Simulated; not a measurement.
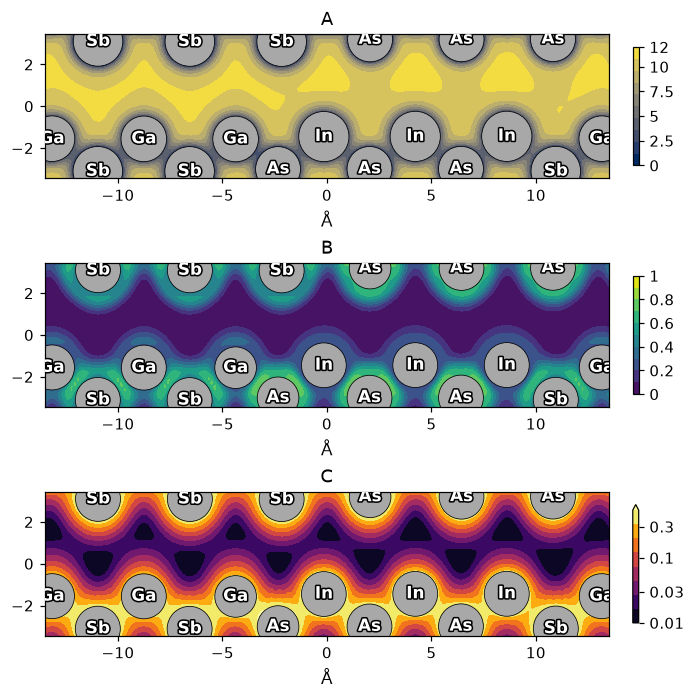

InGaSbAs (interface cell): 3 fields on the (110) plane of the calculation cell, with unlabelled colour scales. Grey discs cover the atomic cores.

These are results of an electronic-structure code, DFT PBE, scalar-relativistic, plane waves, PAW, not measurements.

```xyz
12
Lattice="4.3938 0.0000 0.0002 -2.1969 3.8052 -0.0002 13.1823 -7.6108 21.4575" Properties=species:S:1:pos:R:3 pbc="T T T"
Sb    4.3939    0.0000    0.5982
Ga    0.0000    2.5368    1.4952
Sb    6.5910   -1.2685    4.1863
Ga    2.1971    1.2683    5.0840
Sb    8.7879   -2.5369    7.7723
Ga    4.3942   -0.0002    8.6698
As   10.9851   -3.8055   11.1602
In    6.5913   -1.2687   12.0463
As   13.1822   -5.0740   14.7258
In    8.7882   -2.5371   15.6085
As   15.3792   -6.3424   18.2909
In   10.9854   -3.8056   19.1790
```

### The panels show electron localisation function, electrostatic potential energy of an electron and valence pseudo-density in some order. Assign them.

Panel A: electrostatic potential energy of an electron (low next to the atoms, rising into the space between them). Panel B: electron localisation function. Panel C: valence pseudo-density. From the grid: Ga–As (2.49 Å): ρ at the midpoint is about 0.46 e/Å³; the ELF peaks at about 0.75 between the atoms. In–As (2.68 Å): ρ is about 0.38 e/Å³ halfway; the ELF peaks at about 0.75 between the atoms.

The PBE cell relaxation behind this (12 atoms in its input) needed 42 min (wall time) on one thread of Intel Xeon at 2.5 GHz (Skylake/Cascade Lake), with a peak memory of 1.6 GiB. Launch command: `dft run input.yaml --threads 1 --pin off --max-ram 2560MiB --backend cpu --events-out ev --progress --plain --runs-dir out`. The host was shared with other jobs. The program was a development build.
